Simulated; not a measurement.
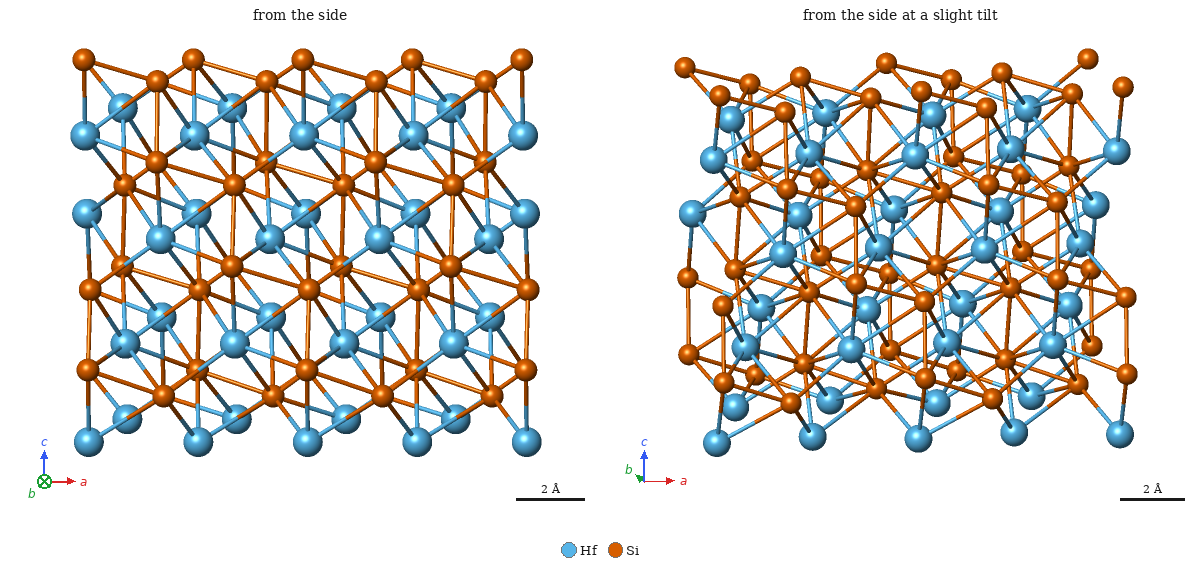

A ball-and-stick picture of a periodic slab, seen from the side and from the side at a slight tilt. The surface normal points up in side views; the vacuum is left out. 2×1 cells are drawn in the plane, with atoms at the edges repeated.

The cell holds 16 Hf, 16 Si. The slab was cut from bulk HfSi (Pnma).

**How is each face terminated?**

The top face ends in Si, the bottom face in Hf. The faces differ, so the slab can carry a dipole.

**Read the thickness off the scale bar.**

About 11 Å from the lowest to the highest atom.

**Which lattice plane is parallel to the surface?**

(0 1 1).

Results below were computed with DFT r2SCAN, scalar-relativistic, plane waves, PAW; the settings were plane-wave cutoff 500 eV, k-grid 6×5×1, Gaussian smearing of 0.1 eV, no spin polarisation.

**Estimate the work function for the two faces.**

5.17 eV at the top and 3.92 eV at the bottom.

Starting structure: a structure based on an entry of the Crystallography Open Database, from which, or from its relaxed cell, a slab was cut. The atoms were relaxed in a fixed cell with the program, DFT r2SCAN, scalar-relativistic, plane waves, PAW.

Time and hardware: the r2SCAN relaxation behind this (32 atoms in its input) took 48 min of wall time on 4 threads of Arm Neoverse V2, with a peak memory of 7.3 GiB. The command was `dft run input.yaml --threads 4 --pin off --max-ram 10240MiB --backend cpu --events-out ev --progress --plain --runs-dir out`. The host was shared, and the program was a development build.
